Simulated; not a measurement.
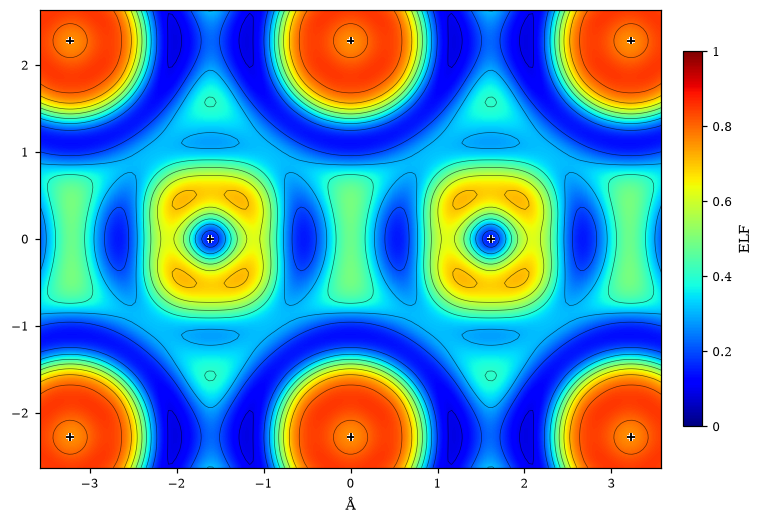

The ELF on a plane through atoms (crosses mark nuclei in the plane).

All numbers below come from DFT r2SCAN, scalar-relativistic, plane waves, PAW.

Candidates:
A. Al₂O₃, a = 4.76 Å, b = 4.76 Å, c = 13.00 Å, α = 90.00°, β = 90.00°, γ = 120.00°. Space group R-3c.
B. HfRu, a = 3.23 Å, b = 3.23 Å, c = 3.23 Å, α = 90.00°, β = 90.00°, γ = 90.00°. Space group Pm-3m; computed without spin polarisation.

### Which candidate gave the map?

Candidate B: HfRu on the (11̄0) plane of the conventional cell, which holds Hf and Ru. Hf–Ru (2.79 Å): the ELF is about 0.25 at the midpoint (no shared electron pair shows on this line).

Timing: of two timed runs behind this (r2SCAN single point; inputs of 2 to 10 atoms), the shorter took 14 s of wall time and the longer 71 s, on 1 to 2 threads of Arm Neoverse V2. The hosts were shared, and the program was a development build.
